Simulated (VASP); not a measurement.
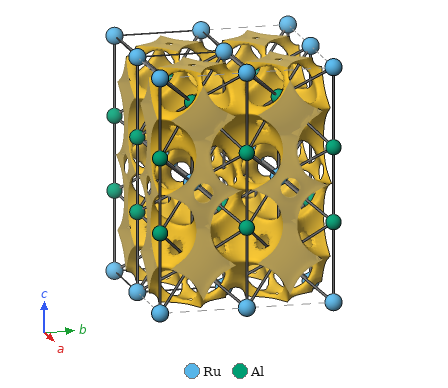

The yellow surface encloses the points that the centre of a probe sphere of radius 0.10 Å can occupy in Al2Ru in space group I4/mmm, computed on a grid of about 0.13 Å (2×2×1 cells shown, view slightly off an axis; pale faces close the region where the box cuts it).

Hard-sphere model; covalent radii (Cordero): Ru 1.46 Å, Al 1.21 Å.

The cell is taken from a cell listed in the Materials Project, as set up for an electronic-structure calculation.

Space group I4/mmm (No. 139). a = 3.121 Å, b = 3.121 Å, c = 8.444 Å, α = 90.00°, β = 90.00°, γ = 90.00°
| atom | site | symmetry | x | y | z |
| --- | --- | --- | --- | --- | --- |
| Ru | 2a | 4/mmm | 0.0000 | 0.0000 | 0.0000 |
| Al | 4e | 4mm | 0.0000 | 0.0000 | 0.3408 |

### Is the space open to the probe made of pockets or channels?

Where they connect, they form a three-dimensional network.

### What share of the cell can the probe's centre reach?

About 19 % of the volume (16 Å³ of 82.2 Å³).

### Give the largest included and the largest free sphere.

The largest sphere that fits anywhere has a diameter of 1.06 Å; the largest that can travel through the crystal, about 0.6 Å.

### How does the connectivity change as the probe shrinks?

Below a radius of about 0.28 Å the space forms a two-dimensional network in layers parallel to (001). Below a radius of about 0.22 Å the space forms a three-dimensional network. These are grid estimates, good to about 0.05 Å.

Timing: the PBE single point behind this (3 atoms in its input) took 3.5 min of wall time on one MPI rank of Intel Xeon Platinum 8375C (Ice Lake). The command was `mpirun -np 1 vasp_std > vasp.out`. The host was shared with other jobs.
